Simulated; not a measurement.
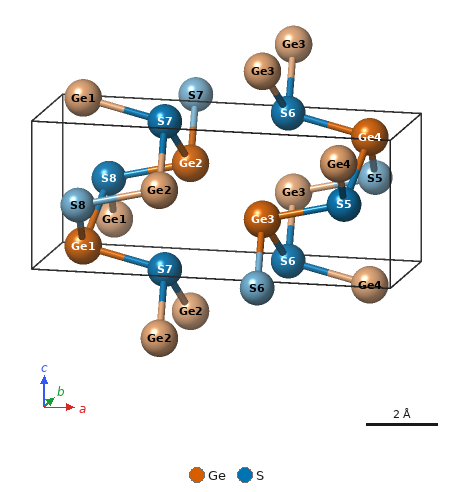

**Figure 1.** The structure (ball-and-stick view of the cell of the calculation, seen slightly off an axis; neighbours outside the cell are drawn fainter; atoms are numbered from 1 in the order of the input).

**Run report: GeS, field-gradient calculation**

The run: field-gradient calculation of GeS (Pnma, 8 atoms in the cell). Method and program: DFT, r2SCAN, plane-wave PAW, default files, scalar-relativistic, no spin polarisation.

The structure derives from an entry of the Crystallography Open Database. It belongs to a series of runs on one base structure; here: functional r2SCAN. Figures and captions count atoms from 1; the log counts them from 0 in places.

Input file
```yaml
crystal:
  lattice:
    - [10.481, 0.0, 0.0]
    - [0.0, 3.646, 0.0]
    - [0.0, 0.0, 4.299]
  atoms:
    - { symbol: Ge, position: [0.1221, 0.25, 0.1277] }
    - { symbol: Ge, position: [0.3779, 0.75, 0.6277] }
    - { symbol: Ge, position: [0.6221, 0.25, 0.3723] }
    - { symbol: Ge, position: [0.8779, 0.75, 0.8723] }
    - { symbol: S, position: [0.8495, 0.25, 0.5023] }
    - { symbol: S, position: [0.6505, 0.75, 0.0023] }
    - { symbol: S, position: [0.3495, 0.25, 0.9977] }
    - { symbol: S, position: [0.1505, 0.75, 0.4977] }
kpoints:
  mp_grid: { grid: [3, 9, 8] }
scf:
  occupations: { method: fermi_dirac, width: 0.01 }
hamiltonian:
  xc: r2scan
  pseudopotentials: { kind: paw }
output:
  forces: true
  stress: true
  populations: true
  efg:
    quadrupole_moments_barn: { Ge: -0.196, S: -0.0694 }
    contact_densities: true
  write_density: true
  write_potential: true
  elf: true
  volumetric_format: npy
```

Run on 1 thread of Arm Neoverse V2, 24 GiB of memory available, shared host.

Launch command:
```bash
dft run input.yaml --threads 1 --pin off --max-ram 3072MiB --backend cpu --events-out ev --progress --plain --runs-dir out
```

Log
```
Engine: dft, aarch64-unknown-linux-gnu
Pseudopotentials: kind: paw
Pseudopotential: Ge, paw, valence charge 14, recommended cutoff 500 eV (meta_gga), Ge.paw
Pseudopotential: S, paw, valence charge 6, recommended cutoff 500 eV (meta_gga), S.paw
Functional definition: r2SCAN
  parameter k0 = 0.174
  parameter k1 = 0.065
  parameter a1 = 4.9479
  exchange = r2scan_x(k0 = k0, k1 = k1, a1 = a1)
  correlation = r2scan_c
Crystal: 8 atoms, lattice volume = 164.281 Å³
Basis set: ecut = 500 eV, 4173 PW (Γ), exchange–correlation on 320×108×128 points (64 copies of the dense FFT grid, shifted against one another)
Bands: 48, of which v1, the nominal top of the filled ones, is band 40 counted from 1 (39 counted from 0)
Symmetry: 8 space group operations
Space group: Pnma (ITA 62), of the structure as read, at distance tolerance 5.5e-5 Å
k-points: 50 of 216
Non-local potential: Ge, projectors of the file, l = 0: 2, l = 1: 2, l = 2: 3, l = 3: 1
Non-local potential: S, projectors of the file, l = 0: 2, l = 1: 2, l = 2: 2
PAW form: soft (Blöchl's): semilocal exchange-correlation on the pseudo side does not see the compensation charge
PAW frozen core: Ge, regenerated for the run's functional (the file was generated under x = pbe(κ = 0.804, μ = 0.2195149727645171), c = pbe(β = 0.06672455060314922))
PAW frozen core: S, regenerated for the run's functional (the file was generated under x = pbe(κ = 0.804, μ = 0.2195149727645171), c = pbe(β = 0.06672455060314922))
PAW one-centre angular grid: Ge, 590 points (default); XC on 160 Gauss nodes
PAW one-centre angular grid: S, 302 points (default); XC on 160 Gauss nodes
Initial density: superposition of atomic densities (neutral atoms: chi_scale 0, normalization atom), corrected by the library's trained network
Initial wavefunctions: pseudopotential atomic-orbital guess
Functional: x = r2scan, c = r2scan; τ floored in thin density (d = 2e-4 eV/Å³)
SCF iter   1: F=—  HF=-20836.821808 eV  |F-HF|=—  |Δ(HF+E_count)|=         —  Δρ=6.84e-3  dr2=7.48e-2  dr2_τ=2.23e-2  ethr=1.77e-3  ⟨swp⟩=6.4  Hψ=9316  notcnv=0
preconditioner: auto → Resta (q_TF=auto, 2.420 Å⁻¹)  ε∞=2.9  [insulator: Δε(μ)=1.237 eV  Ē_g=19.046 eV  σ=0.010 eV  W_gap=1.00  n_scr=44 (ndim 8)  ℏωp=25.9 eV  f_vac=0.000  D(μ)=0.00/eV (n_scr^D=0)  ε∞_Penn≈2.9]
SCF iter   2: F=—  HF=-20836.865253 eV  |F-HF|=—  |Δ(HF+E_count)|=   4.34e-2  Δρ=2.85e-3  dr2=1.04e-2  dr2_τ=7.79e-4  ethr=9.35e-5  ⟨swp⟩=2.5  Hψ=5113  notcnv=0  defer=140
SCF iter   3: F=—  HF=-20836.865359 eV  |F-HF|=—  |Δ(HF+E_count)|=   1.06e-4  Δρ=1.59e-3  dr2=2.81e-3  dr2_τ=3.97e-5  ethr=1.30e-5  ⟨swp⟩=3.0  Hψ=4518  notcnv=0  defer=140
SCF iter   4: F=—  HF=-20836.865993 eV  |F-HF|=—  |Δ(HF+E_count)|=   6.34e-4  Δρ=2.12e-4  dr2=4.64e-5  dr2_τ=4.00e-6  ethr=3.51e-6  ⟨swp⟩=3.0  Hψ=4520  notcnv=0  defer=140
SCF iter   5: F=—  HF=-20836.866059 eV  |F-HF|=—  |Δ(HF+E_count)|=   6.52e-5  Δρ=6.18e-5  dr2=5.49e-6  dr2_τ=3.97e-7  ethr=5.79e-8  ⟨swp⟩=2.0  Hψ=4260  notcnv=0  defer=140
SCF iter   6: F=—  HF=-20836.866061 eV  |F-HF|=—  |Δ(HF+E_count)|=   2.80e-6  Δρ=1.36e-5  dr2=2.76e-7  dr2_τ=1.09e-8  ethr=6.86e-9  ⟨swp⟩=2.0  Hψ=4260  notcnv=0  defer=140
SCF iter   7: F=-20836.866062 eV  HF=-20836.866062 eV  |F-HF|=5.92e-9  |Δ(HF+E_count)|=   3.10e-7  Δρ=2.20e-6  dr2=6.42e-9  dr2_τ=1.82e-10  ethr=1.25e-10  ⟨swp⟩=13.9  Hψ=16225  notcnv=0
SCF 1 converged in 7 iterations: F = -20836.866062 eV  dr2 = 6.42e-9
  greatest PAW one-centre occupation: 0.998 electrons in one spin orbital (limit 2), on the Ge atom at site 3 (counted from 0), in its partial waves of l = 2
```

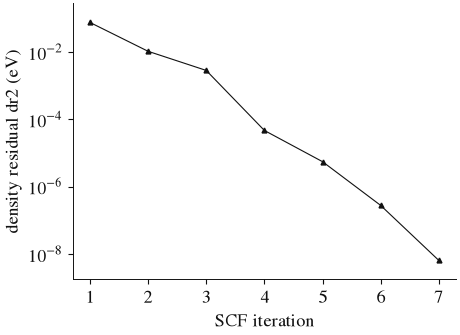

**Figure 2.** Convergence of the self-consistent field: density residual dr2 against the SCF iteration. The residual falls at every step.

```
SCF converged after 7 iterations
Free energy (F): -20836.866062 eV
Harris-Foulkes:  -20836.866062 eV  (|F-HF|=5.92e-9)
Internal energy: -20836.866062 eV  (E = F + TS)
E sigma→0 (E₀):  -20836.866062 eV
Fermi energy:    8.072865 eV
--- Per-component energies (eV) ---
  E_band       = -648.670556
  E_kinetic    = 863.008916
  E_local      = -10261.871076  (includes V_loc(G=0)·N_el)
  E_nonlocal   = 1776.397572
  E_hartree    = 4436.756458
  E_xc         = -641.658572
  E_vxc        = -646.935814  (∫ρ·V_xc dr)
  E_paw        = -10554.640759  (= ΣΔE_a)
  E_vpaw       = -1285.719254  (= ΣTr[D̂ρ^β])
  E_aug_tail   = 0.000068  (compensation charges beyond the density's cutoff)
  E_vtau       = 32.937398  (kinetic-family band-sum trace: ∫τ·v_τ [+ j·A + Jᵃ·Aᵃ] dr)
  E_ewald      = -6450.076537
  E_core_change = -4.782130  (= ΣΔE_core)
  E_smearing   = -0.000000  (= −TS)
  E_closure    = -0.000000  (closes the sum)
  Σ components = -20836.866062   (vs F -20836.866062, Δ=0.00e0)
--- Forces (eV/Å), atoms counted from 1 ---
  atom   1  Ge     0.11273216    -0.00000000     0.08271086
  atom   2  Ge    -0.11273216    -0.00000000     0.08271086
  atom   3  Ge     0.11273216     0.00000000    -0.08271086
  atom   4  Ge    -0.11273216     0.00000000    -0.08271086
  atom   5  S     -0.07561192    -0.00000000     0.09721614
  atom   6  S      0.07561192    -0.00000000     0.09721614
  atom   7  S     -0.07561192     0.00000000    -0.09721614
  atom   8  S      0.07561192     0.00000000    -0.09721614
  max |Σ_I F_I| component: 2.78e-17 eV/Å
--- Stress (GPa, compression-positive) ---
        0.865218       0.000000      -0.000000
        0.000000       0.679428      -0.000000
       -0.000000      -0.000000       1.379358
  P = ⅓ Tr σ = 0.9747 GPa (9.747 kbar)
--- PAW observables at the nuclei: V_zz in 10²¹ V/m², potentials from the cell's mean, atoms counted from 1 ---
  atom   1  Ge V_zz =    -8.744354   η = 0.3225   by run symmetry: allowed   C_q = +41.4418 MHz
            electrostatic potential = -4321.089093 V   contact ρ = 210113.633026 e/Å³
  atom   2  Ge V_zz =    -8.744354   η = 0.3225   by run symmetry: allowed   C_q = +41.4418 MHz
            electrostatic potential = -4321.089093 V   contact ρ = 210113.633026 e/Å³
  atom   3  Ge V_zz =    -8.744354   η = 0.3225   by run symmetry: allowed   C_q = +41.4418 MHz
            electrostatic potential = -4321.089093 V   contact ρ = 210113.633026 e/Å³
  atom   4  Ge V_zz =    -8.744354   η = 0.3225   by run symmetry: allowed   C_q = +41.4418 MHz
            electrostatic potential = -4321.089093 V   contact ρ = 210113.633026 e/Å³
  atom   5  S  V_zz =    -5.878256   η = 0.0061   by run symmetry: allowed   C_q = +9.8642 MHz
            electrostatic potential = -1633.135076 V   contact ρ = 19740.529413 e/Å³
  atom   6  S  V_zz =    -5.878256   η = 0.0061   by run symmetry: allowed   C_q = +9.8642 MHz
            electrostatic potential = -1633.135076 V   contact ρ = 19740.529413 e/Å³
  atom   7  S  V_zz =    -5.878256   η = 0.0061   by run symmetry: allowed   C_q = +9.8642 MHz
            electrostatic potential = -1633.135076 V   contact ρ = 19740.529413 e/Å³
  atom   8  S  V_zz =    -5.878256   η = 0.0061   by run symmetry: allowed   C_q = +9.8642 MHz
            electrostatic potential = -1633.135076 V   contact ρ = 19740.529413 e/Å³
--- Band table (eV; the first three rows and the last of 50) ---
  k-point 0: bands = ["-17.6545", "-17.6500", "-17.6446", "-17.6416", "-17.6406", "-17.6389", "-17.6381", "-17.6364", "-17.6048", "-17.6040", "-17.5978", "-17.5970", "-17.5966", "-17.5935", "-17.5788", "-17.5743", "-17.5711", "-17.5707", "-17.5663", "-17.5657", "-7.9015", "-7.5105", "-6.2281", "-5.5713", "-0.9179", "-0.2615", "1.4073", "2.1426", "2.4377", "3.1564", "3.4023", "3.6917", "3.7020", "4.0919", "5.0302", "5.2164", "5.5839", "6.5022", "6.5392", "7.4155", "8.7301", "10.2428", "10.5054", "10.7932", "10.8215", "11.0894", "11.5891", "12.3786"]
  k-point 1: bands = ["-17.6541", "-17.6497", "-17.6449", "-17.6419", "-17.6408", "-17.6388", "-17.6385", "-17.6366", "-17.6042", "-17.6033", "-17.5977", "-17.5971", "-17.5964", "-17.5937", "-17.5786", "-17.5744", "-17.5711", "-17.5705", "-17.5665", "-17.5660", "-7.8194", "-7.4333", "-6.2336", "-5.6205", "-1.2029", "-0.3280", "1.1908", "1.4967", "2.2618", "3.4039", "3.7849", "4.0361", "4.0695", "4.1661", "5.0465", "5.5195", "5.5665", "6.2082", "6.8185", "7.3557", "8.8034", "10.3586", "10.4400", "10.5859", "10.6798", "11.2429", "11.4045", "12.1847"]
  k-point 2: bands = ["-17.6529", "-17.6489", "-17.6458", "-17.6429", "-17.6411", "-17.6393", "-17.6387", "-17.6370", "-17.6026", "-17.6014", "-17.5972", "-17.5972", "-17.5961", "-17.5942", "-17.5781", "-17.5749", "-17.5709", "-17.5700", "-17.5671", "-17.5668", "-7.5829", "-7.2109", "-6.2882", "-5.7866", "-1.6403", "-0.4933", "0.0982", "1.0999", "2.1611", "3.9631", "4.0207", "4.3756", "4.6774", "4.8110", "5.0600", "5.4873", "5.7197", "6.3216", "7.1562", "7.3363", "9.1564", "9.6349", "10.1048", "10.4995", "10.6528", "10.8991", "11.7766", "11.8643"]
  k-point 49: bands = ["-17.6513", "-17.6513", "-17.6502", "-17.6502", "-17.6341", "-17.6341", "-17.6330", "-17.6330", "-17.6023", "-17.6023", "-17.6002", "-17.6002", "-17.5914", "-17.5914", "-17.5880", "-17.5880", "-17.5632", "-17.5632", "-17.5619", "-17.5619", "-5.8838", "-5.8838", "-5.7986", "-5.7986", "-0.9769", "-0.9769", "-0.7535", "-0.7535", "2.1243", "2.1243", "2.6173", "2.6173", "3.0493", "3.0493", "3.5438", "3.5438", "5.5544", "5.5544", "6.0337", "6.0337", "10.4622", "10.4622", "10.8848", "10.8848", "12.4912", "12.4912", "12.7050", "12.7050"]
--- Löwdin populations: 8 sites ---
  site symbol       q [e]
     0     Ge     13.7391
     1     Ge     13.7391
     2     Ge     13.7391
     3     Ge     13.7391
     4      S      6.1856
     5      S      6.1856
     6      S      6.1856
     7      S      6.1856
  spilling = 0.003764 (of n_electrons = 80.000000)
```

File populations.tsv
```
# site	symbol	l	j	q
# orbitals = lowdin
# n_electrons = 80.000000
# spilling = 0.003764
0	Ge	0_4S	-	1.782524
0	Ge	1_4P	-	1.957732
0	Ge	2_3D	-	9.998835
1	Ge	0_4S	-	1.782524
1	Ge	1_4P	-	1.957732
1	Ge	2_3D	-	9.998835
2	Ge	0_4S	-	1.782524
2	Ge	1_4P	-	1.957732
2	Ge	2_3D	-	9.998835
3	Ge	0_4S	-	1.782524
3	Ge	1_4P	-	1.957732
3	Ge	2_3D	-	9.998835
4	S	0_3S	-	1.723419
4	S	1_3P	-	4.462207
5	S	0_3S	-	1.723419
5	S	1_3P	-	4.462207
6	S	0_3S	-	1.723419
6	S	1_3P	-	4.462207
7	S	0_3S	-	1.723419
7	S	1_3P	-	4.462207
```

File v_z.tsv
```
# z_ang	v_es[eV]	v_tot[eV]
# format = dft-planar-average/11
# xc	r2scan
# density_cutoff_ev	2000
# datasets	Ge=:simpson_from_first_knot:soft:shift=0	S=:simpson_from_first_knot:soft:shift=0
# lattice	10.481000000	0.000000000	0.000000000
# lattice	0.000000000	3.646000000	0.000000000
# lattice	0.000000000	0.000000000	4.299000000
# sites	8
# site	32	1.279730100	0.911500000	0.548982300
# site	32	3.960769900	2.734500000	2.698482300
# site	32	6.520230100	0.911500000	1.600517700
# site	32	9.201269900	2.734500000	3.750017700
# site	16	8.903609500	0.911500000	2.159387700
# site	16	6.817890500	2.734500000	0.009887700
# site	16	3.663109500	0.911500000	4.289112300
# site	16	1.577390500	2.734500000	2.139612300
0.000000	2.046725e0	-9.131225e0
0.134344	2.161233e0	-8.950862e0
0.268688	2.508101e0	-8.389252e0
0.403031	3.101940e0	-7.511601e0
0.537375	3.959498e0	-6.341777e0
0.671719	4.933404e0	-5.032098e0
0.806063	5.690545e0	-4.017936e0
0.940406	6.073156e0	-3.490912e0
1.074750	6.173476e0	-3.344770e0
1.209094	6.073156e0	-3.490912e0
1.343438	5.690545e0	-4.017936e0
1.477781	4.933404e0	-5.032098e0
1.612125	3.959498e0	-6.341777e0
1.746469	3.101940e0	-7.511601e0
1.880813	2.508101e0	-8.389252e0
2.015156	2.161233e0	-8.950862e0
2.149500	2.046725e0	-9.131225e0
2.283844	2.161233e0	-8.950862e0
2.418188	2.508101e0	-8.389252e0
2.552531	3.101940e0	-7.511601e0
2.686875	3.959498e0	-6.341777e0
2.821219	4.933404e0	-5.032098e0
2.955563	5.690545e0	-4.017936e0
3.089906	6.073156e0	-3.490912e0
3.224250	6.173476e0	-3.344770e0
3.358594	6.073156e0	-3.490912e0
3.492938	5.690545e0	-4.017936e0
3.627281	4.933404e0	-5.032098e0
3.761625	3.959498e0	-6.341777e0
3.895969	3.101940e0	-7.511601e0
4.030312	2.508101e0	-8.389252e0
4.164656	2.161233e0	-8.950862e0
```

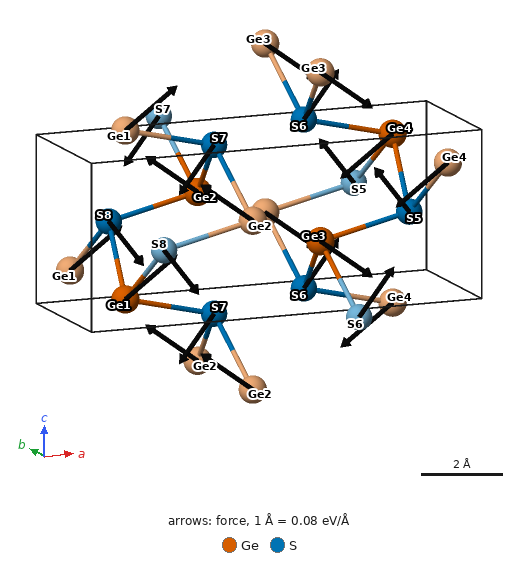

**Figure 3.** Forces on the atoms as black arrows (ball-and-stick view of the cell of the calculation, seen slightly off an axis; neighbours outside the cell are drawn fainter; atoms are numbered from 1 in the order of the input). The largest act on all 4 Ge atoms (0.14 eV/Å); all 4 S atoms (0.12 eV/Å). The geometry is not a stationary point of this energy.

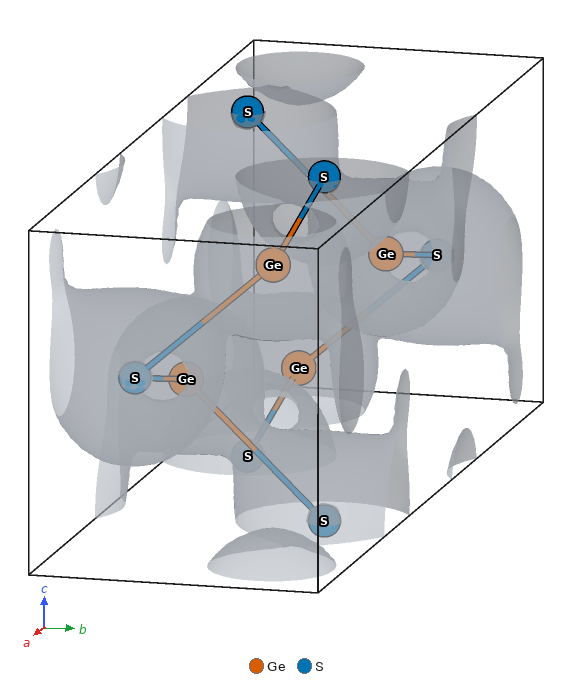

**Figure 4.** Isosurface of the valence electron density at 0.4 e/Å³ (grey), seen slightly off an axis. Sticks mark near contacts. The outline is the cell set on symmetry axes. At this value the density is joined into sheets; it holds about 75 % of the electrons treated as valence (semicore included). On the grid the lowest density along these lines, outside the cores, is 0.48 e/Å³ (Ge–S, 2.44 Å). The fields are those of the smooth PAW valence density.

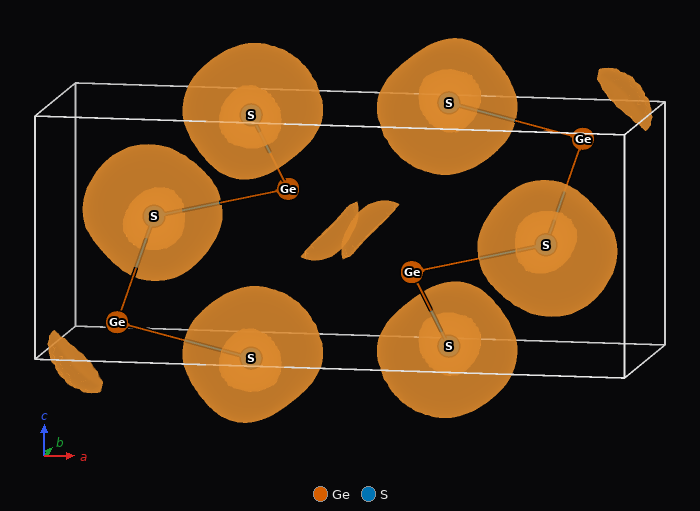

**Figure 5.** Isosurface of the ELF at 0.7 (orange), seen slightly off an axis. Core shells and regions of very low density are left out. Sticks mark near contacts. The outline is the cell set on symmetry axes. Along the contacts the grid gives the following. Ge–S (2.44 Å): the ELF is about 0.70 at the midpoint.

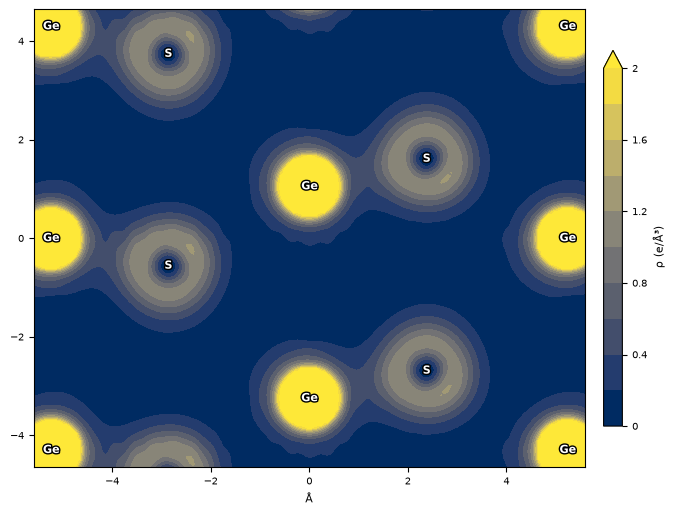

**Figure 6.** Valence charge density (pseudo) on the (010) plane of the conventional cell. Ge–S (2.45 Å): ρ at the midpoint is about 0.49 e/Å³. Away from the nuclei the density in this plane falls to 0.03 e/Å³ at its lowest.

Key numbers

- outcome: converged
- space group (tolerance 0.01 Å): Pnma (62)
- electrons treated: 80
- free energy: −20836.8661 eV
- Fermi energy: 8.073 eV
- gap on the k-point mesh: 1.31 eV
- pressure: 0.97 GPa
- field gradient V_zz (10²¹ V/m²): Ge −8.74, Ge −8.74, Ge −8.74, Ge −8.74, S −5.88, S −5.88, S −5.88, S −5.88
- largest force (length of the vector): 0.140 eV/Å
- wall time: 68 s
- peak memory: 0.86 GiB
